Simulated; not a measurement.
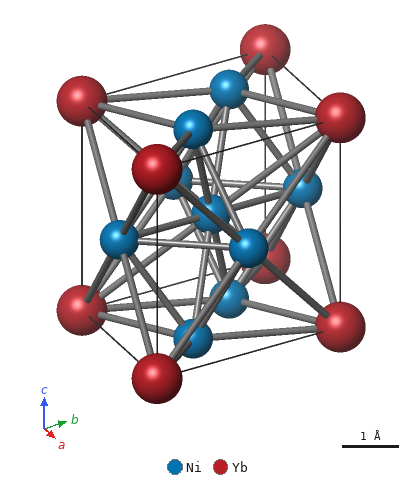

View slightly off an axis, drawn as a ball-and-stick model. The frame is the conventional unit cell; atoms at its boundary are shown with their periodic copies. Cell: a = 4.80 Å, b = 4.80 Å, c = 3.92 Å, α = 90.00°, β = 90.00°, γ = 120.00°.

Provenance: a structure as deposited in the Crystallography Open Database, scaled to 97.2 % of the listed volume; not relaxed. It went into a calculation with the program.

### State composition, symmetry and coordination.

Formula: YbNi5. It belongs to space group P6/mmm (No. 191) and has a primitive hexagonal lattice. It adopts the structure known as CaCu₅ type. With Z = 1, the cell contains 1 Yb, 5 Ni. Around each Yb lie 18 Ni at about 2.8 to 3.1 Å. The bonds build a three-dimensional framework.

Electronic-structure method: DFT, PAW plane waves, PBE. Parameters: a plane-wave cutoff of 420 eV, Brillouin-zone sampling on a 5×5×5 mesh, Fermi-Dirac smearing of 0.1 eV, spinor wavefunctions.

### Which atoms carry magnetic moments in this run, and how do they order?

The state reached is ferromagnetic. Sizes: Yb 0.3 μB and Ni 0.4 μB; net moment 2.2 μB in the run's cell of 6 atoms.

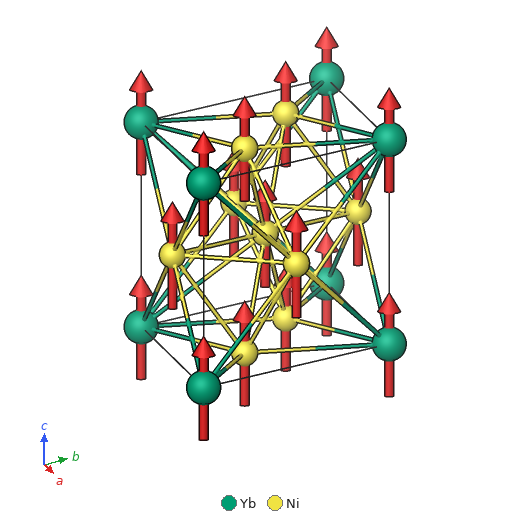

Site moments above 0.25 μB as arrows, small induced ones on non-metal atoms left out (red along the largest or up, blue against, purple across). The run's cell of 6 atoms is drawn.

### Is the electronic structure metallic or gapped?

No gap: in this calculation bands cross the Fermi level.

### What net charge does each kind of atom have (Bader)?

Yb +1.41 e; Ni -0.28 e.

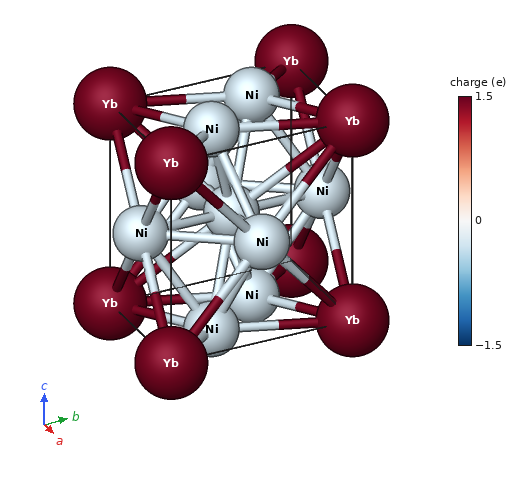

The atoms coloured by those charges. The run's cell of 6 atoms is drawn.

### Is the structure relaxed at this level of theory?

No. All forces vanish to within 0.01 eV/Å. The pressure is 6.6 GPa, so the cell would expand.

The run behind this (6 atoms in its input) took 5.1 min on 2 threads (processor not recorded). The program was a development build.
